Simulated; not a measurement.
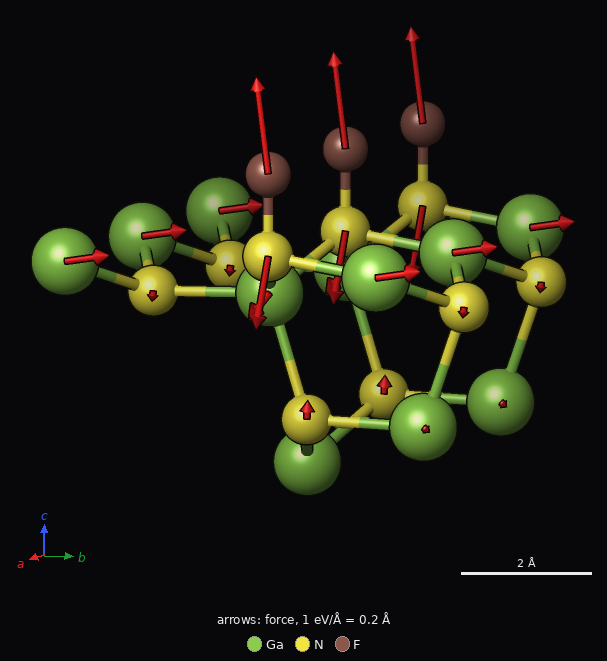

Starting geometry of a slab of composition Ga6N6F (cut from the P6_3mc phase) with the computed forces as red arrows. The picture is a ball-and-stick view of the atoms within 5.0 Å of the atom that moves most (axes of the 3 × 2 repeat of the cell, outlined in the plane, without the vacuum), seen slightly off an axis.

Case: F put at a top N site. The slab is the (1 0 0) face of GaN with F on it. 6 atoms are held fixed.

The calculation used an electronic-structure code, DFT PBEsol, scalar-relativistic, plane waves, PAW.

Input file:
```yaml
crystal:
  lattice:
    - [3.1825784922, 0.0, 0.0]
    - [0.0, 5.1854260796, 0.0]
    - [0.0, 0.0, 25.4311189222]
  atoms:
    - { symbol: Ga, position: [0.0, 0.0008058929, 0.3342361783] }
    - { symbol: "N", position: [0.0, 0.6241941071, 0.3342361783] }
    - { symbol: Ga, position: [0.5, 0.5008058929, 0.3703624407] }
    - { symbol: "N", position: [0.5, 0.1241941071, 0.3703624407] }
    - { symbol: Ga, position: [0.5, 0.0008058929, 0.4426149654] }
    - { symbol: "N", position: [0.5, 0.6241941071, 0.4426149654] }
    - { symbol: Ga, position: [0.0, 0.4984750065, 0.4765197315] }
    - { symbol: "N", position: [0.0, 0.1231761892, 0.4775377064] }
    - { symbol: Ga, position: [0.0, 0.0041526098, 0.5539109464] }
    - { symbol: "N", position: [0.0, 0.6291486226, 0.5514917131] }
    - { symbol: Ga, position: [0.5, 0.4697273515, 0.5755580589] }
    - { symbol: "N", position: [0.5, 0.1235442765, 0.5853130597] }
    - { symbol: F, position: [0.5, 0.1235442765, 0.635645096], spin: 1.0 }
basis:
  ecutwfc: 420
kpoints:
  mp_grid: { grid: [8, 5, 1] }
hamiltonian:
  xc: pbesol
scf:
  occupations: { method: gaussian, width: 0.05 }
output:
  forces: true
  eigenvalues: true
  populations: true
magnetization:
  spin_polarized: true
relax:
  adjacent_minimum: "off"
  f_tol: 0.03
  max_steps: 70
  constraints: [{ sites: [0, 1, 2, 3, 4, 5] }]
efield:
  axis: 3
  dipole_correction: true
  ramp_width: 0.04
```

Run as
```bash
dft run input.yaml --threads 2 --pin off --max-ram 5120MiB --backend cpu --events-out ev --progress --plain --runs-dir out
```

**What follows when this structure is relaxed?**

It isn't relaxed: the largest force vector, on F13, is 7.76 eV/Å. The final displacements have little in common with the starting forces (cosine between the two patterns 0.30). The largest move is that of F13, 0.55 Å within the plane. By element the largest moves are F 0.55 Å, Ga 0.50 Å, N 0.06 Å. The cell doesn't change. Near-neighbour distances that change, for instance: Ga11–N12 1.812 → 2.007 Å, N12–F13 1.280 → 1.469 Å, N8–Ga9 2.038 → 1.928 Å, N10–Ga11 1.895 → 1.977 Å. Among the angles between lasting bonds that change: N10–Ga11–N12 118.5° → 102.7°, Ga9–N12–F13 115.1° → 105.1°, Ga9–N12–Ga11 105.5° → 114.6°. Over 5 geometry steps the energy falls by 1.647 eV per cell of the calculation. Largest force component left free by the constraints: 7.7 eV/Å at the start, 0.02 eV/Å at the end. The run took 6.1 min on 2 threads of AMD EPYC 7R32 (Zen 2), with other jobs on the host, peak memory 1.2 GiB.

Limits of the set-up: the periodic images lie only 3.2 Å apart, so the values are limited by the cell's size.
